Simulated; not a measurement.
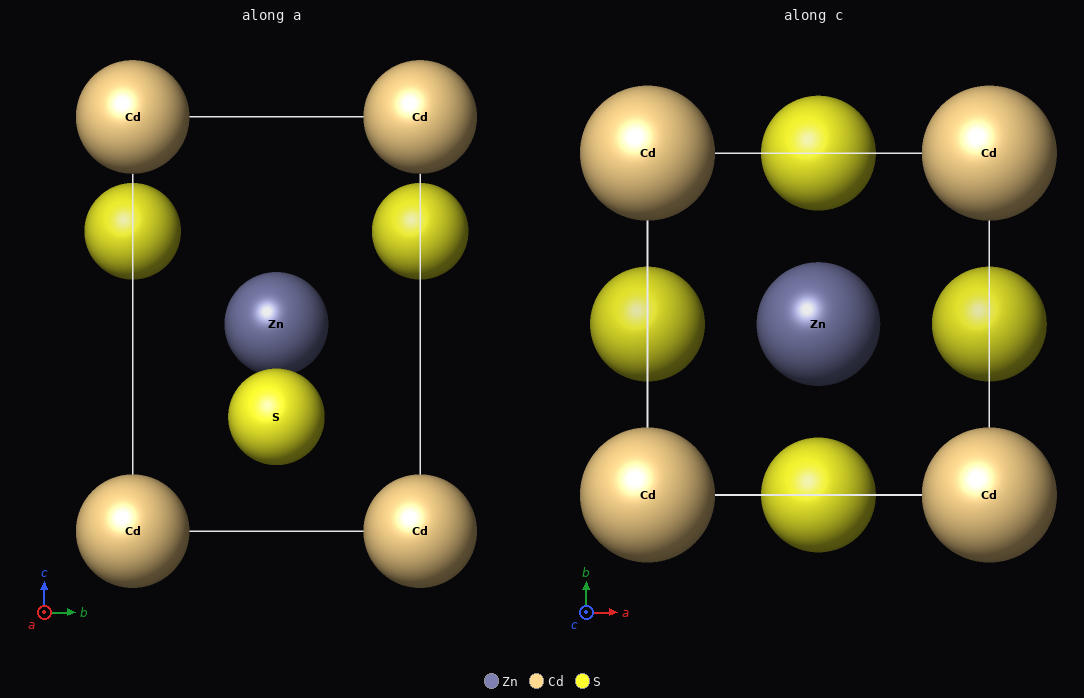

Structure drawing (spheres-only), viewed along the a axis and along the c axis. The parallelepiped is the conventional unit cell.

ZnCdS2, space group P-4m2 (No. 115), a = 3.96 Å, b = 3.96 Å, c = 5.70 Å, α = 90.00°, β = 90.00°, γ = 90.00°.

Setup: unnamed code, G0W0 on PBE, plane waves, PAW; a cutoff energy of 420 eV, a 4×4×4 mesh of k-points, no spin polarisation.

Metal, semiconductor or insulator?

A semiconductor with a GW gap of 2.37 eV on the k-mesh; by the Kohn–Sham levels that the GW step starts from, with a gap of 1.44 eV, direct.

Provenance: a structure listed in the Materials Project. Earlier steps of the study may have refined or changed the cell and positions. It went into a calculation with the program.

Run time: the run behind this (4 atoms in its input) took 8.2 min of wall time on 2 threads of Arm Neoverse N1, with a peak memory of 0.87 GiB. The host was shared, and the program was a development build.
